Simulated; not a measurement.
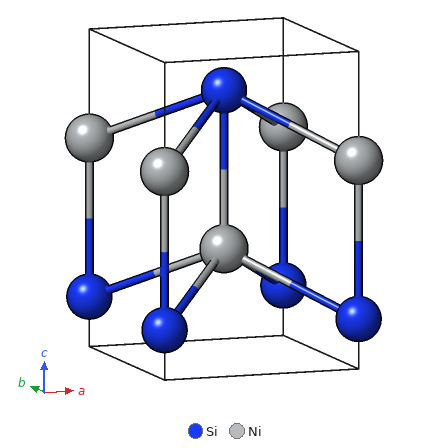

System: SiNi, space group Pmmn (No. 59). The picture shows the cell.

Starting cell:
```yaml
crystal:
  lattice:
    - [2.99479, 0.00000, 0.00000]
    - [0.00000, 3.23460, 0.00000]
    - [0.00000, 0.00000, 4.67247]
  atoms:
    - { symbol: Si, position: [0.50000, 0.50000, 0.84261] }
    - { symbol: Si, position: [0.00000, 0.00000, 0.15739] }
    - { symbol: Ni, position: [0.50000, 0.50000, 0.34329] }
    - { symbol: Ni, position: [0.00000, 0.00000, 0.65671] }
```

Method: energy, stress and cell of a relaxed crystal along a series of strains, atoms and what the cell freedom names relaxed within the symmetry; stress is positive in compression; plane waves with PAW datasets, Γ-centred k mesh; energies extrapolated to zero smearing. Level: PBEsol, no spin polarisation.

wave cutoff 420 eV; k mesh 18×16×12; occupations Gaussian; smearing width 0.1 eV; strain kind stretch along c with a and b held; cell freedom cell held, only c stretched.

Describe the result: the energy change and stress zz against strain. The strain takes the values −4.5, −3.0, −1.5, 0.0, 1.5, 3.0, 4.5 %.

The energy rises on both sides of the starting structure, which is therefore the lowest of these points. The energy change is 35.83 meV/atom at strain −4.5 % and 25.84 meV/atom at 4.5 %; the lowest computed point is at strain 0.0 % (0.00 meV/atom). The stress zz falls from 24.90 GPa at strain −4.5 % to −14.67 GPa at 4.5 %, and changes sign near 0.0 %. The solid is metallic at every point.

```tsv
strain (%)	energy change (meV/atom)	stress zz (GPa)
-4.5	35.83	24.90
-3.0	14.81	15.13
-1.5	3.35	6.82
0.0	0.00	-0.18
1.5	3.42	-5.99
3.0	12.36	-10.70
4.5	25.84	-14.67
```

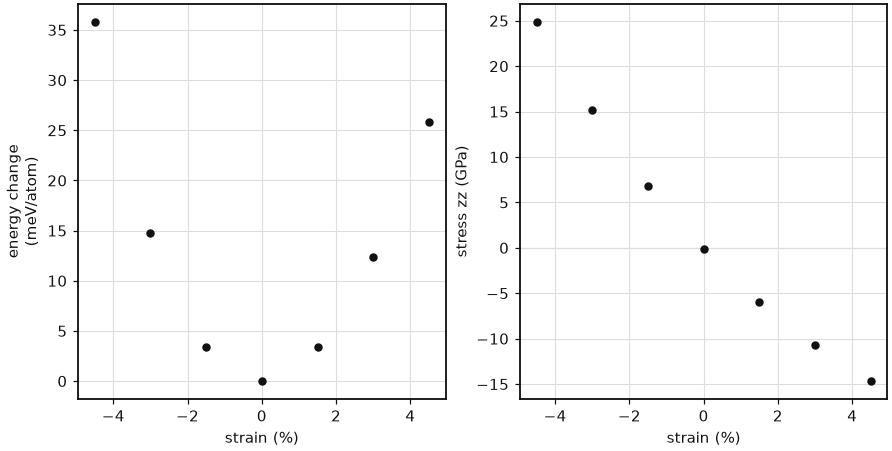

Keep in mind: given cell holds a small stress on this mesh; no spin polarisation, a magnetic state may lie lower.

Wall time of the runs with 4 atoms in the input: PBEsol single point, 32 s; PBEsol relaxation (6 runs), 2 to 2.2 min each. They ran on one thread of Arm Neoverse V2. Launch command: `dft run input.yaml --threads 1 --pin off --max-ram 2560MiB --backend cpu --events-out ev --progress --plain --runs-dir out`. The times give a sense of scale, and aren't a controlled comparison. The hosts were shared, and the program was a development build.
